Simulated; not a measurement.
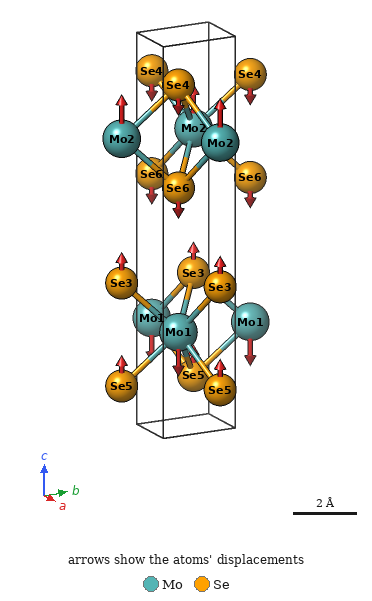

Phonons of crystalline MoSe₂, space group P6₃/mmc (No. 194), at the zone centre. The optical levels lie at 30 (×2), 51, 165 (×2), 167 (×2), 238, 244, 282 (×4), 346, 350 cm⁻¹. One mode is drawn. Displacements are drawn as red arrows; their common scale and sign are arbitrary. The picture is a ball-and-stick view of the cell of the calculation, seen slightly off an axis.

Computed with DFT PBE+D3(BJ), scalar-relativistic, plane waves, PAW. (plane-wave cutoff 420 eV; k-point mesh 12 × 12 × 2; occupations gaussian; smearing width 0.05 eV; no spin polarisation)

Frequencies are those without the non-analytic (LO–TO) term.

### To which level does it belong?

The level at 350 cm⁻¹. This is the B₁g mode, the highest optical level, silent by symmetry (neither infrared- nor Raman-active). All motion is along c; atoms of one kind move against one another, with no net shift of any sublattice; the kinetic energy is shared as Mo 61 %, Se 39 %.

The PBE+D3(BJ) phonon run behind this took 2.5 min of wall time on 2 threads of Intel Xeon at 2.7 GHz, with a peak memory of 0.78 GiB. The host was shared, so the time is rough. The program was a development build.
